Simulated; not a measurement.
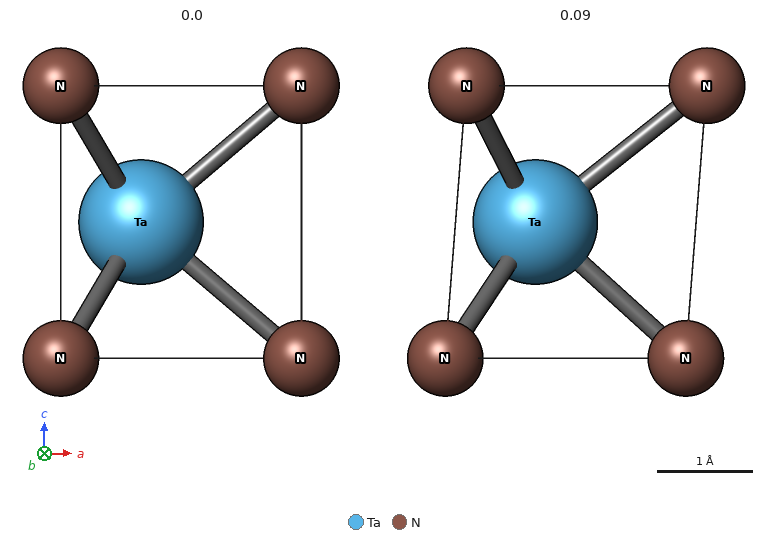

Crystalline TaN (set up in P-6m2), under shear of c along a (cell held, atoms relaxed), with energies (extrapolated to zero smearing) counted from the relaxed crystal, which is the row at zero. The picture shows the first and the last member. Style: ball-and-stick. Shown: the cell of the calculation, along the b axis.

Computed with an electronic-structure code: DFT PBEsol, scalar-relativistic, plane waves, PAW. (plane-wave cutoff 420 eV; k-point mesh 24 × 24 × 18; occupations gaussian; smearing width 0.1 eV; no spin polarisation; atoms relaxed in a fixed cell; force threshold 0.008 eV/Å)

```json
{"strain": "0.0", "energy (meV/atom)": "0.00", "a (Å)": "2.924", "c (Å)": "2.871"}
{"strain": "0.015", "energy (meV/atom)": "1.91", "a (Å)": "2.924", "c (Å)": "2.871"}
{"strain": "0.03", "energy (meV/atom)": "7.62", "a (Å)": "2.924", "c (Å)": "2.872"}
{"strain": "0.045", "energy (meV/atom)": "?", "a (Å)": "?", "c (Å)": "?"}
{"strain": "0.06", "energy (meV/atom)": "30.32", "a (Å)": "2.924", "c (Å)": "2.876"}
{"strain": "0.09", "energy (meV/atom)": "67.65", "a (Å)": "2.924", "c (Å)": "2.882"}
```

Question: Fill in the missing row.

Answer: A parabola through three neighbouring rows (0.015, 0.03, 0.06) gives, with Lagrange weights, (−0.3333)(1.91) + (1.0000)(7.62) + (0.3333)(30.32) = 17.09 meV/atom. The calculation gives 17.10 meV/atom (a = 2.924 Å, c = 2.874 Å). The estimate is 0.01 meV/atom too low. From the first member to the last: N–Ta 2.216 → 2.309 Å, N–Ta 2.216 → 2.139 Å, Ta–Ta 2.871 → 2.882 Å.

The whole series:

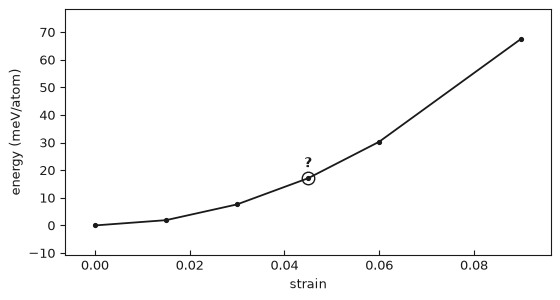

Wall time of the runs with 2 atoms in the input, where recorded: PBEsol single point, 8.7 s on one thread of Intel Xeon Platinum 8488C (Sapphire Rapids); PBEsol relaxation (5 runs), 74 s to 2.1 min each on one thread of Intel Xeon 6975P-C (Granite Rapids). Launch command: `dft run input.yaml --threads 1 --pin off --max-ram 2560MiB --backend cpu --events-out ev --progress --plain --runs-dir out`. Each time covers all that its run computed. The hosts were shared, so the times are rough. The program was a development build.
